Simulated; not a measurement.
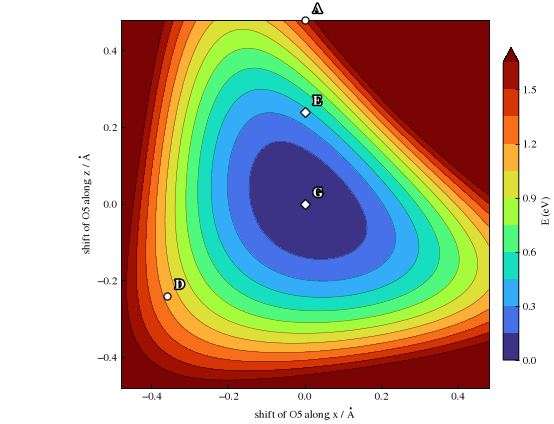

ZnO2 (Pa-3, No. 205; 12 atoms in the cell). One atom moved over a plane, all else fixed (x, y and z along the cube axes). The first coordinate is: shift of O5 along x; the second: shift of O5 along z. Nothing is relaxed (all other atoms fixed). Grid: 9 × 9 points; 73 points were computed and 8 follow by symmetry. Points are written as (first, second). Energies are in eV per cell, from the lowest grid point. The band gap closes in part of the range. Computed with DFT LDA, scalar-relativistic, plane waves, PAW. Settings: cutoff 420 eV, k-mesh 6×6×6, gaussian smearing 0.05 eV, no spin polarisation.

In the figure: filled contours, one colour for all values above the top of the scale, lettered points. Between grid points the surface is interpolated.

### Is A the lowest point of the computed grid?

No. A lies 1.49 eV above the lowest grid point, which is at (0.00 Å, 0.00 Å).

### What kind of point is each of D, G: minimum, saddle, maximum or slope?

D: on a slope; G: minimum. (In these two coordinates alone; a stationary point may lie a little off the grid point.)

PAW datasets: the set soft_1.

The run behind this (12 atoms in its input) took 30 min of wall time on 4 threads of Arm Neoverse V2. The command was `dft run input.yaml --threads 4 --pin off --max-ram 8192MiB --backend cpu --events-out ev --progress --plain --runs-dir out`. The host was shared, so the time is rough. The program was a development build.
